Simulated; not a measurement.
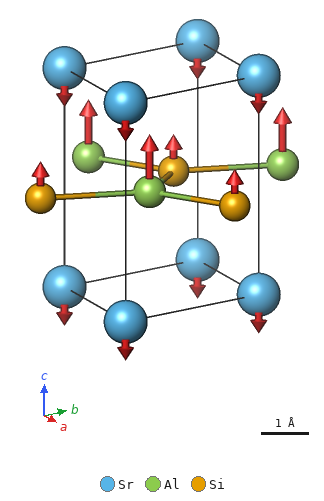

Normal modes of solid SrAlSi, at the zone centre. The optical levels lie at 120, 155 (×2), 180, 434 (×2) cm⁻¹. One mode is drawn. The red arrows are the displacements of the atoms (eigenvector over the root of the mass), of arbitrary overall length and sign. Style: ball-and-stick. Shown: the cell of the calculation, slightly off an axis. Only the shorter bonds are drawn.

These are results of DFT r2SCAN, scalar-relativistic, plane waves, PAW, not measurements. Set-up: plane-wave cutoff 500 eV; k-point mesh 12 × 12 × 10; occupations fermi dirac; smearing width 0.15 eV; no spin polarisation.

The frequencies depend somewhat on the k-mesh and the smearing.

> To which level does it belong?

The level at 180 cm⁻¹. This is the A₂″ mode, optical level 3 of 4, counted from below, infrared-active by symmetry. The Al and Si sublattices move against the Sr sublattice, along c; the kinetic energy is shared as Al 48 %, Sr 37 %, Si 15 %. The crystal is a metal, so free carriers screen the infrared response.

The r2SCAN phonon run behind this took 7.2 min on one thread (processor not recorded). The program was a development build.
